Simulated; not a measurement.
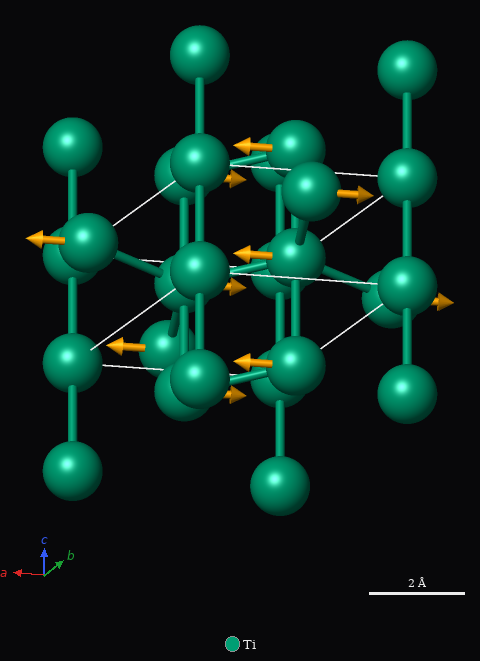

Normal modes of a crystal of Ti relaxed at 7 GPa, space group P6/mmm (No. 191), at the zone centre. The optical levels lie at 130, 197 (×2), 207 (×2), 231 cm⁻¹. One mode is drawn. The orange arrows give the relative displacements of the atoms. A ball-and-stick model of the cell of the calculation, seen from a free direction.

Level of theory: DFT PBEsol, scalar-relativistic, plane waves, PAW. Settings: plane-wave cutoff 420 eV; k-point mesh 12 × 12 × 14; occupations fermi dirac; smearing width 0.15 eV; target pressure 7 GPa; no spin polarisation.

The frequencies depend somewhat on the k-mesh and the smearing.

To which level does it belong?

The level at 207 cm⁻¹. This is the E₂g mode (doubly degenerate; one member of the set is drawn), optical level 3 of 4, counted from below, Raman-active by symmetry. The Ti (1a) atoms stay at rest; atoms of one kind move against one another, with no net shift of their sublattice.

Cost: the PBEsol phonon run behind this took 2.2 min on one thread of Intel Xeon Platinum 8488C (Sapphire Rapids), with a peak memory of 1.6 GiB. The host was shared, so the time is rough. The program was a development build.
